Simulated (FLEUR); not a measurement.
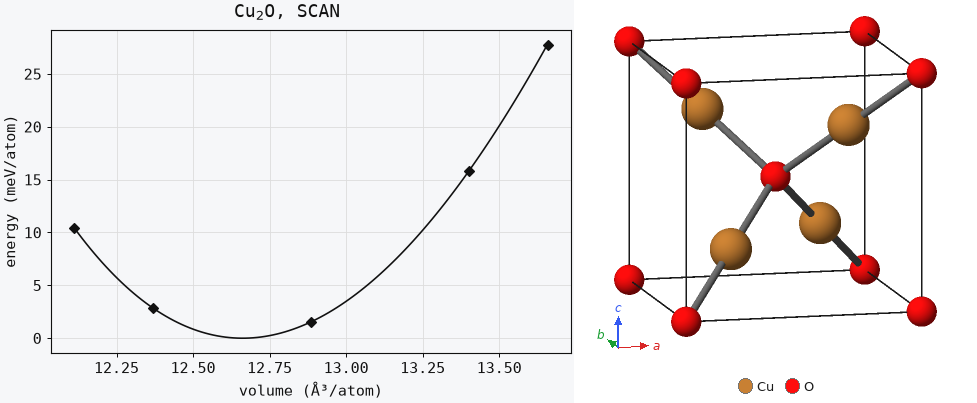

The picture above shows the energy against volume for Cu₂O, space group Pn-3m (No. 224). The conventional cell is drawn beside the plot.

Starting cell:
```yaml
crystal:
  lattice:
    - [4.26000, 0.00000, 0.00000]
    - [0.00000, 4.26000, 0.00000]
    - [0.00000, 0.00000, 4.26000]
  atoms:
    - { symbol: Cu, position: [0.75000, 0.25000, 0.75000] }
    - { symbol: Cu, position: [0.75000, 0.75000, 0.25000] }
    - { symbol: Cu, position: [0.25000, 0.75000, 0.75000] }
    - { symbol: Cu, position: [0.25000, 0.25000, 0.25000] }
    - { symbol: O, position: [0.50000, 0.50000, 0.50000] }
    - { symbol: O, position: [0.00000, 0.00000, 0.00000] }
```

Computed with FLEUR MaX-R8.1 (later development tree): all-electron LAPW DFT, no spin polarisation; energies at scaled volumes of the given cell, shape and fractions fixed, counted from the fit's minimum, third-order Birch-Murnaghan fit. Level: SCAN.

k mesh 6×6×6; occupations Fermi–Dirac; smearing width 0.05 eV; potentials all electron; program settings basis FLAPW, kmax 5.54 1/bohr.

**How stiff is the solid, and where is its volume at rest?**

A third-order Birch–Murnaghan fit gives V0 = 12.66 Å³/atom, B0 = 130 GPa and B′ = 4.2.
